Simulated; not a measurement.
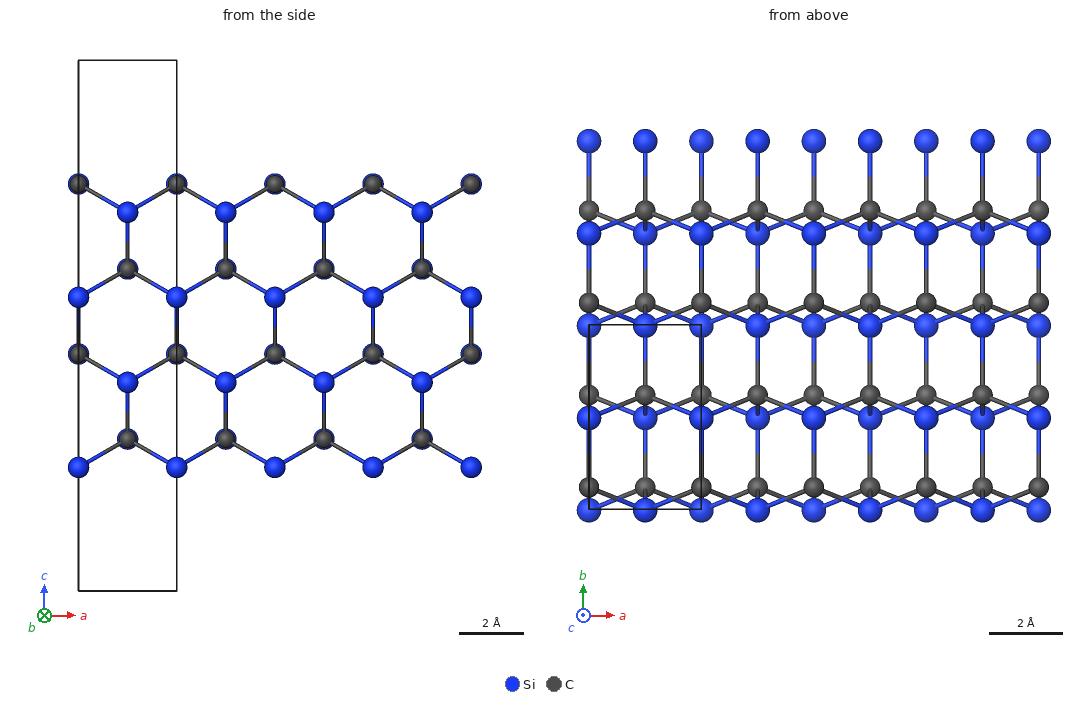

A ball-and-stick picture of a periodic slab, seen from the side and from above. The surface normal points up in side views; the box is the simulation cell. 4×2 cells are drawn in the plane, with atoms at the edges repeated.

The cell holds 8 Si, 8 C.

Which elements lie outermost on each side?

Answer. The top face ends in C and Si, the bottom face in C and Si. The two faces are alike.

Estimate the thickness.

Answer. About 9 Å from the lowest to the highest atom, with about 8 Å of vacuum to the next image.

What is the order of the atomic planes, starting from the top?

Answer. Eight planes: SiC / SiC / SiC / SiC / SiC / SiC / SiC / SiC.

The starting point was a structure as deposited in the Crystallography Open Database. The crystal was then opened or pressed together across a cut. A calculation with the program used it as input.

At this level of theory the run's own cell isn't at rest (forces up to 2.9 eV/Å), so its distances can differ from those at equilibrium, the more so the softer the solid.

Timing: the PBE single point behind this (16 atoms in its input) took 10 s of wall time on 2 threads of Intel Xeon 6975P-C (Granite Rapids), with a peak memory of 0.68 GiB. The host was shared, and the program was a development build.
